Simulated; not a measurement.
Consider MgS.

Input

```
crystal:
  lattice: { a: 5.66624009, b: 5.66624009, c: 5.66624009, alpha: 90.0, beta: 90.0, gamma: 90.0 }
  space_group: 216
  reduce_to_primitive: true
  atoms:
    - { symbol: S, wyckoff: "4d", position: [0.25, 0.25, 0.75] }
    - { symbol: Mg, wyckoff: "4a", position: [0.0, 0.0, 0.0] }
hamiltonian:
  xc: cam_b3lyp
  pseudopotentials: { kind: paw }
  dispersion: d3bjatm
kpoints:
  mp_grid: { grid: [5, 5, 5] }
scf:
  occupations: { method: gaussian, width: 0.05 }
output:
  forces: true
  stress: true
  eigenvalues: true
  write_density: true
  write_potential: true
  elf: true
  volumetric_format: npy
```

Run with:

```sh
dft run input.yaml --threads 1 --pin off --max-ram 2560MiB --backend cpu --events-out ev --progress --plain --runs-dir out
```

Below, planes, directions and counts refer to the conventional cell (a = 5.67 Å, b = 5.67 Å, c = 5.67 Å, α = 90.00°, β = 90.00°, γ = 90.00°).

Space group F-43m; a cell that goes back to a database of computed crystals (as listed there, or changed since), not necessarily the ambient phase; computed pressure about −3 GPa in this cell.

Computed with Kohn-Sham DFT of a periodic cell, CAM-B3LYP with D3(BJ)-ATM, built-in PAW.

> What will maps of the valence pseudo-density and electron localisation function show?

Mg–S (2.45 Å): ρ is about 0.38 e/Å³ halfway; the ELF peaks at about 0.90 in the valence shell of S, 0.9 Å from its nucleus, and falls to about 0.05 next to Mg: a closed-shell, largely ionic contact.

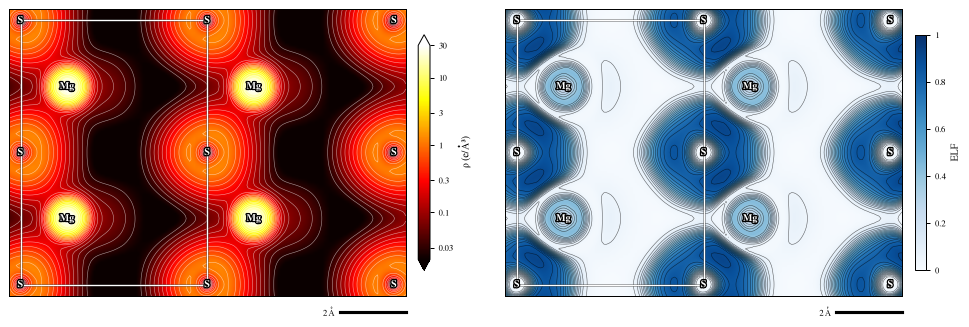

Computed valence pseudo-density and electron localisation function on the (101) plane of the conventional cell, in this order. 

In a PAW calculation such maps are meaningful between the atoms, not at the nuclei.

A run of the calculation behind this (2 atoms in its input) took 17 s (wall time) on one thread of AMD EPYC 7R13 (Zen 3). The host was shared with other jobs. The program was a development build.
